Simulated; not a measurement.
Consider GaN.

The calculation's input:

```
crystal:
  lattice:
    - [0.0, 2.2368082798, 2.2368082798]
    - [2.2368082798, 0.0, 2.2368082798]
    - [2.2368082798, 2.2368082798, 0.0]
  atoms:
    - { symbol: Ga, position: [0.0, 0.0, 0.0] }
    - { symbol: "N", position: [0.75, 0.75, 0.75] }
kpoints:
  mp_grid: { grid: [10, 10, 10] }
  band_path:
    path:
      - [0.0, 0.0, 0.0]
      - [-0.5, -0.5, 0.0]
      - [-0.375, -0.375, 0.25]
      - [-0.375, 0.0, 0.375]
      - [0.0, 0.0, 0.5]
      - [-0.5, -0.25, 0.25]
    npoints: 1
hamiltonian:
  xc: pbe
scf:
  occupations: { method: fermi_dirac, width: 0.02 }
  n_extra_bands: 4
output:
  forces: true
  stress: true
  eigenvalues: true
  write_density: true
  write_potential: true
  elf: true
  volumetric_format: npy
```

Run with:

```sh
dft run input.yaml --threads 4 --pin off --max-ram 3686MiB --backend cpu --events-out ev --progress --plain --runs-dir out
```

Below, planes, directions and counts refer to the conventional cell (a = 4.47 Å, b = 4.47 Å, c = 4.47 Å, α = 90.00°, β = 90.00°, γ = 90.00°).

Space group F-43m; a cell that goes back to a database of computed crystals (as listed there, or changed since), not necessarily the ambient phase; started from the database structure prototype, which need not be the ambient phase; changed on purpose from its base cell (hydrostatic strain -0.5%); computed pressure about 10 GPa in this cell.

Computed with DFT, PBE, plane waves, PAW.

> What can the converged valence pseudo-density and electron localisation function tell about the bonding?

Ga–N (1.94 Å): ρ at the midpoint is about 0.76 e/Å³; the ELF peaks at about 0.85 in the valence shell of N, 0.7 Å from its nucleus, and is about 0.50 at the midpoint.

> Metal or insulator at this level of theory?

It is gapped, with a Kohn–Sham gap of 1.9 eV on the k-point mesh, an upper bound to the gap of this method.

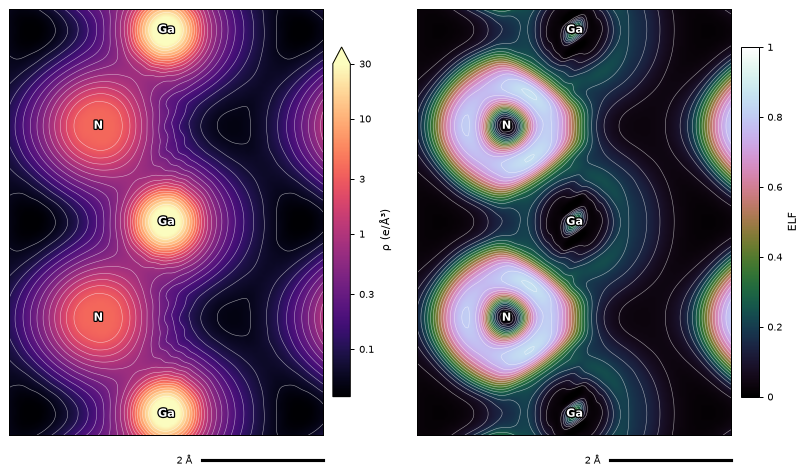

Computed valence pseudo-density and electron localisation function on the (110) plane of the conventional cell, in this order. 

In a PAW calculation such maps are meaningful between the atoms, not at the nuclei.

The PBE single point behind this (2 atoms in its input) needed 1.2 s (wall time) on 4 threads of Arm Neoverse N1, with a peak memory of 0.29 GiB. The host was shared, so the time is rough. The program was a development build.
